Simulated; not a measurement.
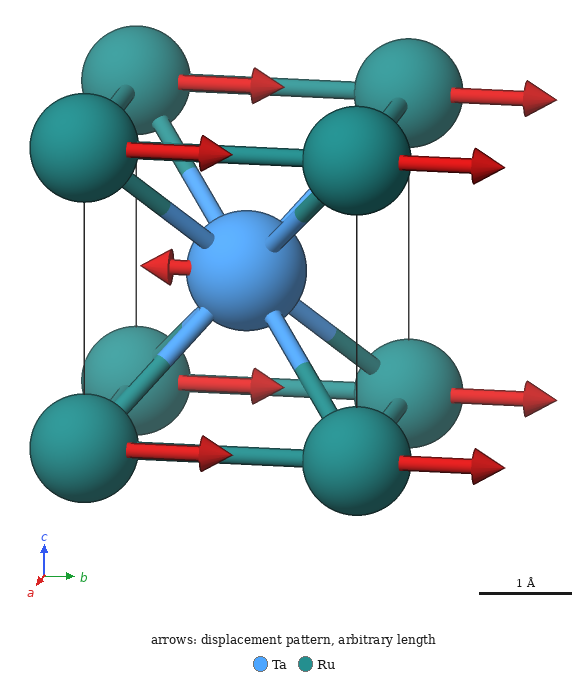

Lattice vibrations of a crystal of TaRu, space group P4/mmm (No. 123), at the zone centre. The optical levels lie at 151, 153 (×2) cm⁻¹. One mode is drawn. Displacements are drawn as red arrows; their common scale and sign are arbitrary. The picture is a ball-and-stick view of the cell of the calculation, seen slightly off an axis.

Computed with DFT PBEsol, scalar-relativistic, plane waves, PAW. Settings: plane-wave cutoff 420 eV; k-point mesh 16 × 16 × 12; occupations fermi dirac; smearing width 0.15 eV; no spin polarisation.

The frequencies depend somewhat on the k-mesh and the smearing.

Q: To which level does it belong?

A: The level at 153 cm⁻¹. This is the E_u mode (doubly degenerate; one member of the set is drawn), the highest optical level, infrared-active by symmetry. The Ru sublattice moves against the Ta sublattice, along b; the kinetic energy is shared as Ru 64 %, Ta 36 %. The crystal is a metal, so free carriers screen the infrared response.

The PBEsol phonon run behind this needed 43 min of wall time on 2 threads of Arm Neoverse V1, with a peak memory of 4.1 GiB. Launch command: `dft run input.yaml --threads 2 --pin off --max-ram 7168MiB --backend cpu --events-out ev --progress --plain --runs-dir out`. The host was shared with other jobs. The program was a development build.
